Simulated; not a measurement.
HfO₂ and related structures: several calculations on one system

Part 1: Relaxation

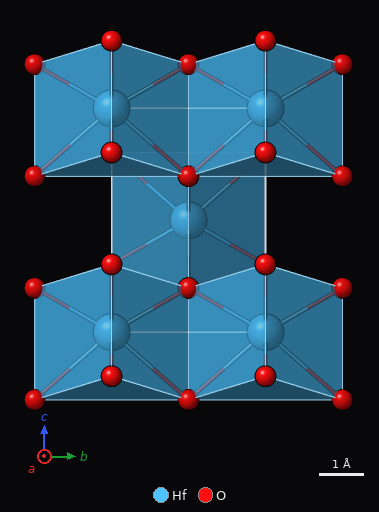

Starting structure of a crystal of HfO$_{2}$ (set up in P4_2/nmc) (coarse preliminary run). The picture is a polyhedral view of the cell of the calculation, seen along the a axis.

Method: DFT PBE, scalar-relativistic, plane waves, PAW.

Input file:
```yaml
crystal:
  lattice:
    - [3.55801933, 0.0, 0.0]
    - [0.0, 3.55801933, 0.0]
    - [0.0, 0.0, 5.17186121]
  atoms:
    - { symbol: Hf, position: [0.5, 0.5, 0.5] }
    - { symbol: Hf, position: [0.0, 0.0, 0.0] }
    - { symbol: O, position: [0.0, 0.5, 0.69720788] }
    - { symbol: O, position: [0.5, 0.0, 0.80279212] }
    - { symbol: O, position: [0.5, 0.0, 0.30279212] }
    - { symbol: O, position: [0.0, 0.5, 0.19720788] }
basis:
  ecutwfc: 420
kpoints:
  mp_grid: { grid: [6, 6, 4] }
hamiltonian:
  xc: pbe
scf:
  occupations: { method: gaussian, width: 0.1 }
output:
  forces: true
  stress: true
  eigenvalues: true
relax:
  adjacent_minimum: "off"
  f_tol: 0.05
  max_steps: 80
  cell: { stress_tol: 0.5 }
```

Command:
```bash
dft run input.yaml --threads 4 --pin off --max-ram 10240MiB --backend cpu --events-out ev --progress --plain --runs-dir out
```

Question: Predict the outcome.

Answer: The largest moves relative to the cell, 0.012 Å, are those of O3, O4, O5 and O6. O4 goes along +c. Hf stays in place. The volume changes by +4.1 %, with a = b 3.558 → 3.603 Å (+1.3 %), c 5.172 → 5.251 Å (+1.5 %). Near-neighbour distances that change, for instance: Hf1–O4 2.370 → 2.410 Å, Hf1–O3 2.051 → 2.072 Å. The space group stays P4_2/nmc (No. 137). Over 2 accepted moves (3 points after the start) the energy falls by 13.3 meV per atom. The largest force component goes from 0.14 to 0.026 eV/Å. The pressure goes from 10.01 to 0.23 GPa. At 1 point the geometry stayed and the basis and grid were re-selected for the new cell (energy shift of 2.6 meV per atom at most each time).

The end point in the same view:

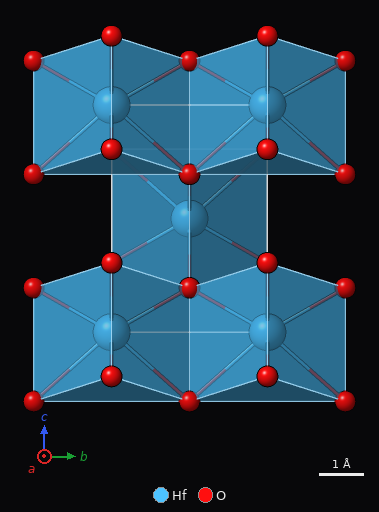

Part 2: Relaxation

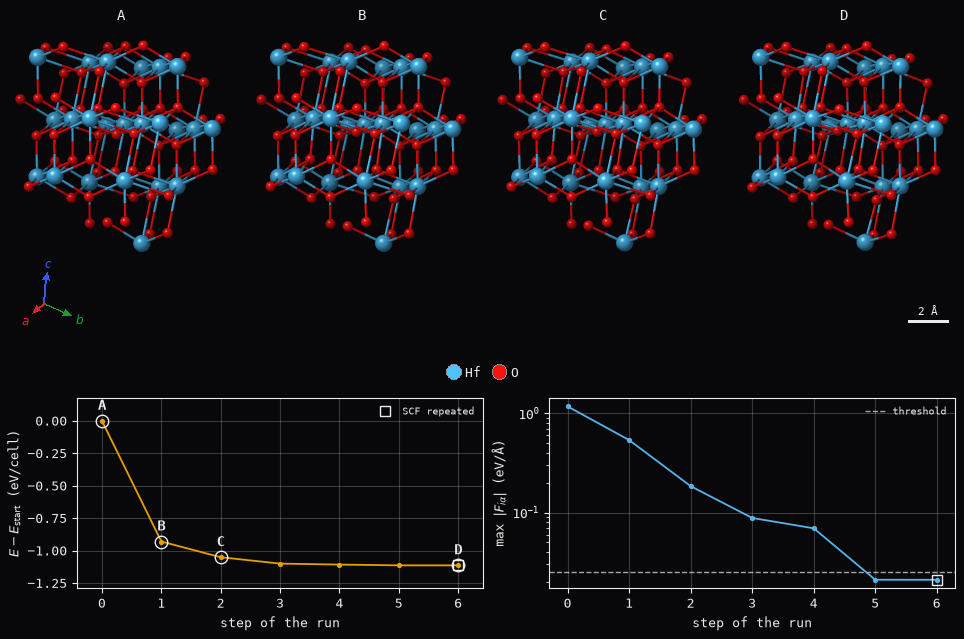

Frames of a relaxation of a defect cell of composition Hf$_{15}$O$_{32}$, marked on the history of the run. A ball-and-stick model of the atoms within 5.8 Å of the atom that moves most (axes of the cell of the calculation (origin shifted)), seen slightly off an axis.

Case: Hf vacancy (site a), charge +0, atoms relaxed at the host's cell.

Computed with DFT PBE, scalar-relativistic, plane waves, PAW. (plane-wave cutoff 420 eV; k-point mesh 2 × 2 × 2; occupations gaussian; smearing width 0.01 eV; mesh shifted by (0.5, 0.5, 0.5); collinear spin; atoms relaxed in a fixed cell; force threshold 0.025 eV/Å; at most 45 steps)

> Describe the path.

Over 5 accepted moves (6 points after the start) the energy falls by 1.113 eV per cell of the calculation. The largest force component goes from 1.2 to 0.021 eV/Å. 1 step only repeated the SCF at the same geometry. The largest moves, 0.21 Å, are those of O atoms. Largest moves by element: O 0.21 Å, Hf 0.06 Å. The cell doesn't change. Among the contacts that change: Hf–O 2.420 → 2.208 Å, Hf–O 2.420 → 2.346 Å, Hf–O 2.420 → 2.481 Å, Hf–O 2.420 → 2.372 Å. Among the angles between lasting bonds that change: Hf–O–Hf 109.1° → 115.3°, Hf–O–Hf 109.1° → 103.6°, Hf–O–Hf 96.3° → 101.2°. Cost: 6.2 min on 4 threads of Oxide Virtual Turin-like Processor (Zen 5) (shared host), peak memory 3.9 GiB. Energy changes below include the shifts from bases selected anew. From step 0 to 1: O atoms move most (0.20 Å), energy −0.929 eV per cell of the calculation. From step 1 to 2: O atoms move most (0.04 Å), energy −0.121 eV per cell of the calculation. From step 2 to 6: O atoms move most (0.06 Å), energy −62.6 meV per cell of the calculation.

Part 3: Defect

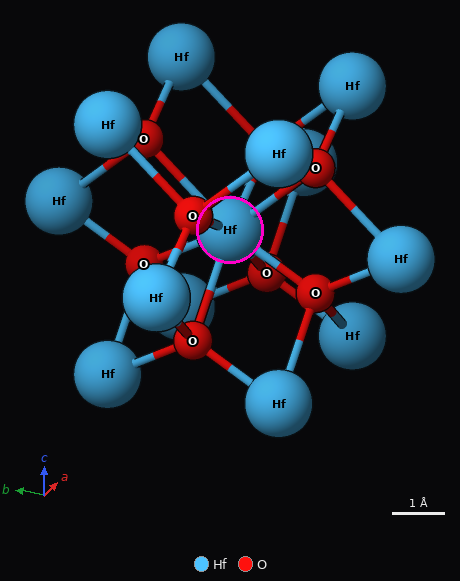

Perfect HfO$_{2}$. A ball-and-stick model of the atoms within 3.8 Å of one point, seen from a free direction.

These are results of DFT PBE, scalar-relativistic, plane waves, PAW, not measurements. Settings: plane-wave cutoff 420 eV; k-point mesh 2 × 2 × 2; occupations gaussian; smearing width 0.01 eV; mesh shifted by (0.5, 0.5, 0.5); collinear spin. The cell is small and the k-mesh coarse, so the numbers are rough. The axes drawn are those of the host's conventional cell.

A hafnium atom is taken out (a vacancy) at the ringed place, in charge state 0. The supercell has 48 sites, and the atoms are relaxed at the host's cell.

> Predict the relaxed surroundings of the defect.

Around the empty Hf site the host had 8 O at 2.07 to 2.42 Å; after relaxation the nearest atoms are 8 O at 2.19 to 2.59 Å. Of the host's atoms, an oxygen atom moves furthest from its site, by 0.21 Å. The cell's net moment is 4.00 μB. Relaxing the atoms from the host's sites lowers the energy by 1.11 eV. At a tolerance of 0.02 Å the relaxed supercell has space group I-42m.

The relaxed defect, seen from the same direction:

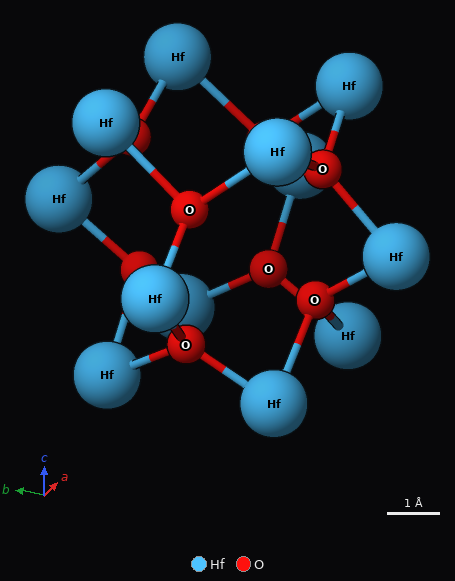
